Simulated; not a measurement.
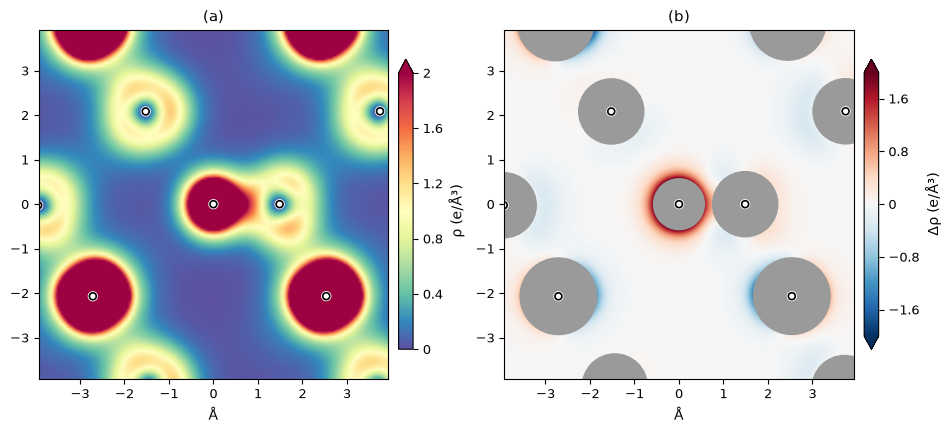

A point defect in PtS2, in a 54-site supercell (relaxed): (a) valence pseudo-density and (b) its difference from the perfect crystal, on a plane through the defect site (centre) and two of its neighbours; periodic copies of the defect may show near the edges. Circles mark nuclei; grey discs cover the cores in (b).

Host space group P-3m1; k mesh 3×3×1, Gaussian smearing of 0.05 eV; spin-polarised. The defect started at one place with small seeded moments; other sites and spin states weren't tried.

The calculation used DFT PBE, scalar-relativistic, plane waves, PAW.

Which defect is it: interstitial O, a sulfur vacancy or interstitial Li?

Answer. Interstitial O: the cell holds an extra atom off the host sites. Counted by group (filled d shells left out), the cell holds 6 valence electrons more than the perfect one, and no moment.

Cost: 3 timed runs behind this (inputs of 54 to 55 atoms) needed 8.6 s to 15 min of wall time each, on 8 threads of Arm Neoverse V2. The machines were shared, so the times are rough. The program was a development build.
